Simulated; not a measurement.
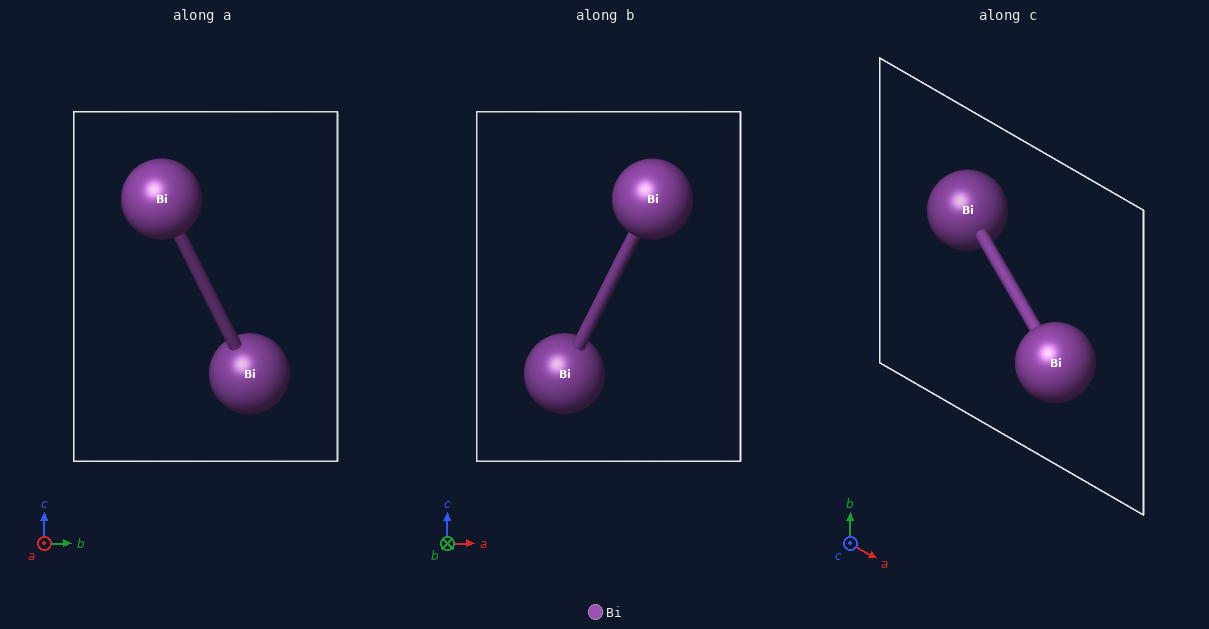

A ball-and-stick rendering, viewed along the a axis, along the b axis and along the c axis. The conventional unit cell is drawn as a box.

Edges and angles: a = 4.54 Å, b = 4.54 Å, c = 5.20 Å, α = 90.00°, β = 90.00°, γ = 120.00°.

> What is the number of atoms per cell?

2 (bismuth), counting shared atoms by their share.

> Which of the 230 space groups is it?

P6_3/mmc (No. 194), with Bi on 2c.

> What is the topology of the bonding, in broad terms?

The bonds build a three-dimensional framework.

The structure comes from a measured structure from the Crystallography Open Database. Earlier steps of the study, as a rule a relaxation of our own, may have changed the cell and positions, so they can lie some per cent off the listed ones. It was run through an electronic-structure code as a DFT input.

At this level of theory the run's own cell isn't at rest (stretched, at -8 GPa), so its distances can differ from those at equilibrium, the more so the softer the solid.

The run behind this (4 atoms in its input) needed 5.5 min on 2 threads of Arm Neoverse V1, with a peak memory of 1.1 GiB. The command was `dft run input.yaml --threads 2 --pin off --max-ram 4096MiB --backend cpu --events-out ev --progress --plain --runs-dir out`. The host was shared, and the program was a development build.
